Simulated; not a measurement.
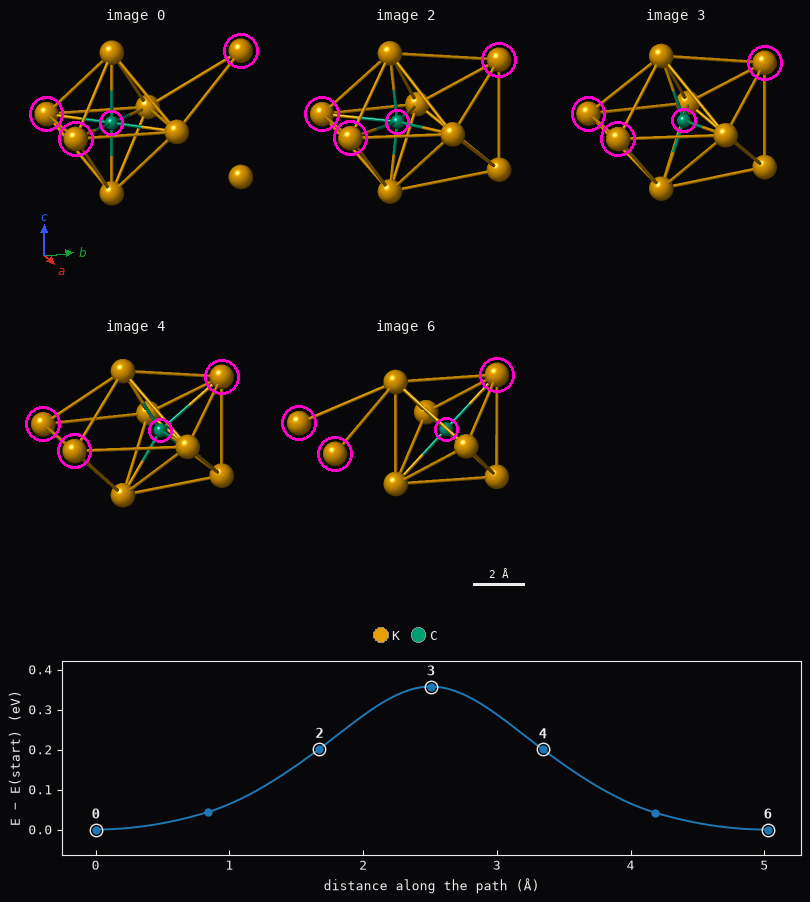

A search for the minimum-energy path of a defect cell of composition K₁₆C (17 atoms in the cell) by the nudged elastic band. Images are numbered from 0 (start) to 6 (end). A ball-and-stick model of the atoms within 5.5 Å of the middle of the path, seen slightly off an axis. The atoms that move most are ringed. Bonds to atoms that aren't drawn are left out.

The calculation used DFT PBE, scalar-relativistic, plane waves, PAW. Settings: plane-wave cutoff 420 eV; k-point mesh 2 × 2 × 2; Gaussian smearing 0.1 eV; 5 movable images; climbing image.

Describe the mechanism and the energy profile.

The barrier is about 0.36 eV in both directions, with image 3 at the top; the ends have the same energy. The C atom travels furthest, 2.64 Å from end to end, along +b, on a straight line. At the highest image its nearest neighbour (K) is 2.84 Å away, against 2.85 Å at the start, and the surrounding atoms stand up to 0.43 Å off the mean of their end positions. The band converged in 6 iterations. The largest component of the band force went from 0.25 to 0.034 eV/Å. The climbing image converged on the top of the path. Its curvatures weren't checked.

Time and hardware: the PBE path search behind this (17 atoms in its input) took 5.7 min (wall time) on 4 threads of Intel Xeon Platinum 8375C (Ice Lake), with a peak memory of 4.2 GiB. The command was `dft run input.yaml --threads 4 --pin off --max-ram 8192MiB --backend cpu --events-out ev --progress --plain --runs-dir out`. The host was shared with other jobs. The program was a development build.
